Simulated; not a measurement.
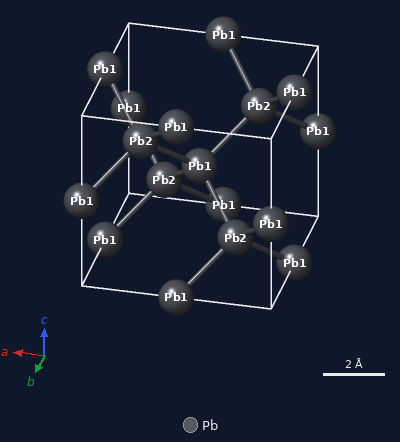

**Figure 1.** The input geometry of the first run (ball-and-stick view of the cell 4 times as large as that of the calculation, set on its symmetry axes, seen at an oblique angle; atoms are numbered from 1 in the order of the input).

## What a change does: single-point calculation on Pb

System: Pb (Fd-3m, 2 atoms in the cell).
Method of the first run: DFT PBE, scalar-relativistic, plane waves, PAW, no spin polarisation.

The structure was made by swapping elements on the sites of another compound; it need not be a known phase. Text and figures count atoms from 1; the logs count them from 0 in places.

### The input, the first run
```yaml
crystal:
  lattice:
    - [0.0, 3.2190774613, 3.2190774613]
    - [3.2190774613, 0.0, 3.2190774613]
    - [3.2190774613, 3.2190774613, 0.0]
  atoms:
    - { symbol: Pb, position: [0.5, 0.5, 0.5] }
    - { symbol: Pb, position: [0.75, 0.75, 0.75] }
basis:
  ecutwfc: 420
kpoints:
  mp_grid: { grid: [12, 12, 12] }
hamiltonian:
  xc: pbe
scf:
  occupations: { method: gaussian, width: 0.1 }
output:
  forces: true
  stress: true
  eigenvalues: true
```

Launched with:
```bash
dft run input.yaml --threads 1 --pin off --max-ram 1331MiB --backend cpu --events-out ev --progress --plain --runs-dir out
```

Hardware: 1 thread of an x86-64 CPU, shared host.

### Output, shortened to warnings, some set-up lines, iterations and results (the first run)
```
Basis set: ecut = 420 eV, 1291 PW (Γ), exchange–correlation on 64×64×64 points (8 copies of the dense FFT grid, shifted against one another)
Symmetry: 48 space group operations
k-points: 72 of 1728
Initial density: superposition of atomic densities (neutral atoms: chi_scale 0, normalization atom), corrected by the library's trained network
[...]
SCF iter   1: F=—  HF=-23811.621294 eV  |F-HF|=—  |Δ(HF+E_count)|=         —  Δρ=6.12e-4  dr2=8.67e-5  ethr=1.77e-3  ⟨swp⟩=6.2  Hψ=7067  notcnv=0
SCF iter   2: F=—  HF=-23811.620671 eV  |F-HF|=—  |Δ(HF+E_count)|=   6.23e-4  Δρ=3.46e-4  dr2=5.69e-5  ethr=3.10e-7  ⟨swp⟩=3.1  Hψ=3466  notcnv=0
SCF iter   3: F=—  HF=-23811.620788 eV  |F-HF|=—  |Δ(HF+E_count)|=   1.18e-4  Δρ=1.64e-4  dr2=1.02e-5  ethr=2.03e-7  ⟨swp⟩=2.0  Hψ=2308  notcnv=0
SCF iter   4: F=—  HF=-23811.620822 eV  |F-HF|=—  |Δ(HF+E_count)|=   3.36e-5  Δρ=1.04e-4  dr2=5.74e-6  ethr=3.63e-8  ⟨swp⟩=2.0  Hψ=1588  notcnv=0
SCF iter   5: F=—  HF=-23811.620821 eV  |F-HF|=—  |Δ(HF+E_count)|=   1.27e-6  Δρ=3.09e-5  dr2=4.98e-7  ethr=2.05e-8  ⟨swp⟩=2.1  Hψ=2220  notcnv=0
SCF iter   6: F=-23811.620821 eV  HF=-23811.620821 eV  |F-HF|=3.67e-9  |Δ(HF+E_count)|=   1.57e-7  Δρ=3.30e-6  dr2=4.83e-9  ethr=3.57e-10  ⟨swp⟩=4.9  Hψ=7087  notcnv=0
SCF 1 converged in 6 iterations: F = -23811.620821 eV  dr2 = 4.83e-9
SCF converged after 6 iterations
Free energy (F): -23811.620821 eV
Harris-Foulkes:  -23811.620821 eV  (|F-HF|=3.67e-9)
Internal energy: -23811.619145 eV  (E = F + TS)
E sigma→0 (E₀):  -23811.619983 eV
Entropy (-TS):   -0.001676 eV (-0.838 meV/atom)
Fermi energy:    9.758891 eV
--- Per-component energies (eV) ---
  E_band       = -119.095130
  E_kinetic    = 587.904499
  E_local      = -2496.385670  (includes V_loc(G=0)·N_el)
  E_nonlocal   = 700.129780
  E_hartree    = 1018.442708
  E_xc         = -441.952336
  E_vxc        = -266.091246  (∫ρ·V_xc dr)
  E_paw        = -20818.316994  (= ΣΔE_a)
  E_vpaw       = -681.534273  (= ΣTr[D̂ρ^β])
  E_aug_tail   = 0.000101  (compensation charges beyond the density's cutoff)
  E_ewald      = -2361.441232
  E_smearing   = -0.001676  (= −TS)
  E_closure    = -0.000000  (closes the sum)
  Σ components = -23811.620821   (vs F -23811.620821, Δ=0.00e0)
--- Forces (eV/Å), atoms counted from 1 ---
  atom   1  Pb     0.00000000     0.00000000    -0.00000000
  atom   2  Pb    -0.00000000    -0.00000000     0.00000000
  max |Σ_I F_I| component: 9.25e-18 eV/Å
--- Stress (GPa, compression-positive) ---
       13.548826      -0.000000      -0.000000
       -0.000000      13.548826       0.000000
       -0.000000       0.000000      13.548826
  P = ⅓ Tr σ = 13.5488 GPa (135.488 kbar)
```

For the second run the input was changed thus:
```diff
-  mp_grid: { grid: [12, 12, 12] }
+  mp_grid: { grid: [6, 6, 6] }
```

Predict how the results change.

The free energy of the second run is 13.8 meV per atom higher, which measures how much it depends on this numerical setting. The pressure goes from 13.55 to 13.83 GPa. The SCF takes 7 iterations against 6. The irreducible k-points go from 72 to 16.

### Output, shortened to warnings, some set-up lines, iterations and results (the second run)
```
Basis set: ecut = 420 eV, 1291 PW (Γ), exchange–correlation on 64×64×64 points (8 copies of the dense FFT grid, shifted against one another)
Symmetry: 48 space group operations
k-points: 16 of 216
Initial density: superposition of atomic densities (neutral atoms: chi_scale 0, normalization atom), corrected by the library's trained network
[...]
SCF iter   1: F=—  HF=-23811.593903 eV  |F-HF|=—  |Δ(HF+E_count)|=         —  Δρ=5.47e-4  dr2=7.62e-5  ethr=1.77e-3  ⟨swp⟩=6.1  Hψ=1556  notcnv=0
SCF iter   2: F=—  HF=-23811.593010 eV  |F-HF|=—  |Δ(HF+E_count)|=   8.94e-4  Δρ=4.70e-4  dr2=9.75e-5  ethr=2.72e-7  ⟨swp⟩=3.1  Hψ=777  notcnv=0
SCF iter   3: F=—  HF=-23811.593061 eV  |F-HF|=—  |Δ(HF+E_count)|=   5.17e-5  Δρ=2.16e-4  dr2=1.59e-5  ethr=2.72e-7  ⟨swp⟩=2.0  Hψ=509  notcnv=0
SCF iter   4: F=—  HF=-23811.593138 eV  |F-HF|=—  |Δ(HF+E_count)|=   7.66e-5  Δρ=1.21e-4  dr2=7.70e-6  ethr=5.69e-8  ⟨swp⟩=2.1  Hψ=513  notcnv=0
SCF iter   5: F=—  HF=-23811.593136 eV  |F-HF|=—  |Δ(HF+E_count)|=   2.17e-6  Δρ=6.16e-5  dr2=2.05e-6  ethr=2.75e-8  ⟨swp⟩=2.1  Hψ=487  notcnv=0
SCF iter   6: F=—  HF=-23811.593135 eV  |F-HF|=—  |Δ(HF+E_count)|=   7.51e-7  Δρ=2.03e-5  dr2=2.11e-7  ethr=7.34e-9  ⟨swp⟩=2.8  Hψ=513  notcnv=0
SCF iter   7: F=-23811.593135 eV  HF=-23811.593135 eV  |F-HF|=1.89e-8  |Δ(HF+E_count)|=   7.73e-8  Δρ=6.89e-6  dr2=2.38e-8  ethr=3.57e-10  ⟨swp⟩=5.8  Hψ=1354  notcnv=0
SCF 1 converged in 7 iterations: F = -23811.593135 eV  dr2 = 2.38e-8
SCF converged after 7 iterations
Free energy (F): -23811.593135 eV
Harris-Foulkes:  -23811.593135 eV  (|F-HF|=1.89e-8)
Internal energy: -23811.588378 eV  (E = F + TS)
E sigma→0 (E₀):  -23811.590757 eV
Entropy (-TS):   -0.004757 eV (-2.378 meV/atom)
Fermi energy:    9.608415 eV
--- Per-component energies (eV) ---
  E_band       = -118.898153
  E_kinetic    = 587.985607
  E_local      = -2496.530905  (includes V_loc(G=0)·N_el)
  E_nonlocal   = 700.069923
  E_hartree    = 1018.487242
  E_xc         = -442.082363
  E_vxc        = -266.241916  (∫ρ·V_xc dr)
  E_paw        = -20818.076751  (= ΣΔE_a)
  E_vpaw       = -681.146880  (= ΣTr[D̂ρ^β])
  E_aug_tail   = 0.000101  (compensation charges beyond the density's cutoff)
  E_ewald      = -2361.441232
  E_smearing   = -0.004757  (= −TS)
  E_closure    = 0.000000  (closes the sum)
  Σ components = -23811.593135   (vs F -23811.593135, Δ=0.00e0)
--- Forces (eV/Å), atoms counted from 1 ---
  atom   1  Pb     0.00000000     0.00000000     0.00000000
  atom   2  Pb     0.00000000    -0.00000000     0.00000000
  max |Σ_I F_I| component: 3.24e-17 eV/Å
--- Stress (GPa, compression-positive) ---
       13.832360      -0.000000       0.000000
       -0.000000      13.832360      -0.000000
       -0.000000       0.000000      13.832360
  P = ⅓ Tr σ = 13.8324 GPa (138.324 kbar)
```

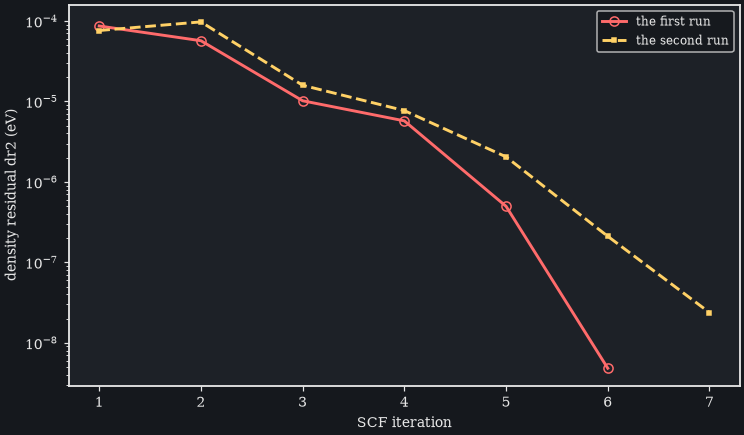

**Figure 2.** Convergence of the two runs: density residual dr2 against the SCF iteration. The first run takes 6 iterations in all, and the second run takes 7.

### The two runs side by side

| quantity | the first run | the second run |
| --- | --- | --- |
| outcome | converged | converged |
| free energy per atom (eV) | −11905.8104 | −11905.7966 |
| energy per atom, smearing taken to zero (eV) | −11905.8100 | −11905.7954 |
| gap on the mesh (eV) | 0.00 | 0.00 |
| pressure (GPa) | 13.55 | 13.83 |
| largest force (eV/Å) | 0.000 | 0.000 |
| SCF iterations | 6 | 7 |
| irreducible k-points | 72 | 16 |
| plane waves at Γ | 1291 | 1291 |
| wall time (shared host) | 2.4 s | 0.74 s |

For both runs: Spin–orbit coupling is left out, which matters for Pb. For the first run: The cell is under a pressure of 13.5 GPa at this level, so it is not at its volume of zero pressure. For the second run: The cell is under a pressure of 13.8 GPa at this level, so it is not at its volume of zero pressure.
